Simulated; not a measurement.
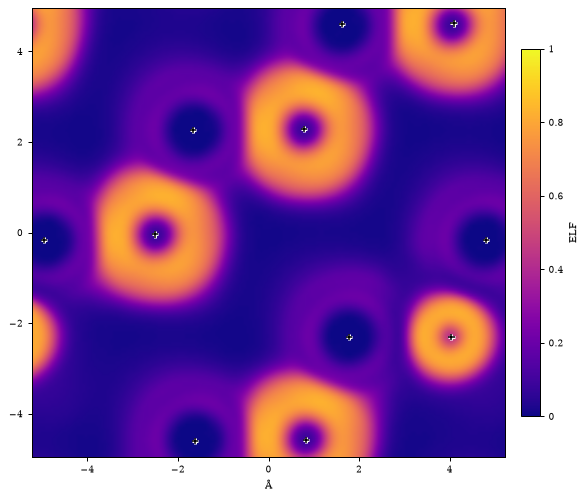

The electron localisation function on a plane through atoms (crosses mark nuclei in the plane).

Method: DFT PBEsol, scalar-relativistic, plane waves, PAW.

Candidates:
A. Al16TeO23 (cell with a defect), a = 7.01 Å, b = 7.01 Å, c = 7.01 Å, α = 85.77°, β = 85.77°, γ = 85.77°. 
B. Zn16Se15F (cell with a defect), a = 9.76 Å, b = 9.76 Å, c = 9.76 Å, α = 109.47°, β = 109.47°, γ = 109.47°. Spin-polarised.
C. Ga15HgAs16 (cell charge −1, with a compensating background) (cell with a defect), a = 9.80 Å, b = 9.80 Å, c = 9.80 Å, α = 109.47°, β = 109.47°, γ = 109.47°. 

Q: Which system is this?

A: Candidate B: Zn16Se15F on the (011̄) plane of the calculation cell, which holds Zn, F and Se. Zn–F (2.26 Å): the ELF is about 0.10 at the midpoint; no shared electron pair shows on this line. Zn–Se (2.46 Å): the ELF is about 0.60 at the midpoint.

Timing: 3 timed runs behind this (PBEsol relaxation; inputs of 32 to 40 atoms) took 32 s to 1.9 min of wall time each, on 8 threads of Arm Neoverse N1 or Arm Neoverse V1. The hosts were shared, and the program was a development build.
